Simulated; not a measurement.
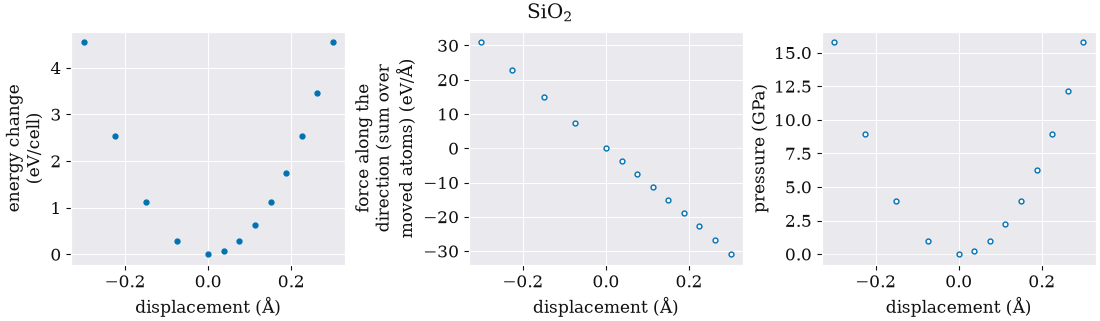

Caption: Energy change, force along the direction (sum over moved atoms) and pressure against displacement for SiO₂, space group P3_221 (No. 154).

The points at displacement −0.225, −0.075, 0.15 and 0.3 follow from computed ones by symmetry.

The energy rises on both sides of the starting structure, which is therefore the lowest of these points. The energy change is 4.54 eV/cell at displacement −0.3000 Å and 4.54 eV/cell at 0.3000 Å; the lowest computed point is at displacement 0.0000 Å (0.00 eV/cell). The force along the direction (sum over moved atoms) falls from 30.9 eV/Å at displacement −0.3000 Å to −30.9 eV/Å at 0.3000 Å, and changes sign near 0.000 Å. The pressure goes from 15.8 GPa at displacement −0.3000 Å to 15.8 GPa at 0.3000 Å, not monotonically, with a low of 0.0 GPa at 0.0000 Å. The harmonic force constant k (E = k x²/2 near the start) is 98.5 eV/Å².

Method: all atoms of one element of a crystal moved along a line, all else fixed, by plane-wave density functional theory with PAW datasets, free energies less that of the undisturbed cell, pressure positive in compression; scalar-relativistic. Level: PBE with D3(BJ), no spin polarisation.

wave cutoff 420 eV; k mesh 6×6×4; occupations Gaussian; smearing width 0.05 eV; k shift (0, 0, 0) (mesh steps); start relaxed; moved element Si; direction (0, 0, 1) (Cartesian unit vector).

Starting cell:
```xyz
9
Lattice="4.9153 0.0000 0.0000 -2.4576 4.2568 0.0000 0.0000 0.0000 5.4221" Properties=species:S:1:pos:R:3 pbc="T T T"
Si    2.2911    0.0000    3.6147
Si   -1.1456    1.9842    1.8074
Si    1.3121    2.2726    0.0000
O     0.3387    1.7459    1.1941
O     0.7763    3.6771    4.8088
O    -1.1150    3.0905    3.0015
O     1.3426    1.1663    4.2280
O     2.7964    2.5109    0.6133
O     3.2339    0.5796    2.4206
```

Timing: 9 of the runs behind this (PBE+D3(BJ) single point; inputs of 9 atoms) needed 2.5 to 4.1 s of wall time each (median 3 s), on 2 threads of Intel Xeon 6975P-C (Granite Rapids) or Intel Xeon Platinum 8488C (Sapphire Rapids). Launch command: `dft run input.yaml --threads 2 --pin off --max-ram 5120MiB --backend cpu --events-out ev --progress --plain --runs-dir out`. The hosts were shared, so the times are rough. The program was a development build.
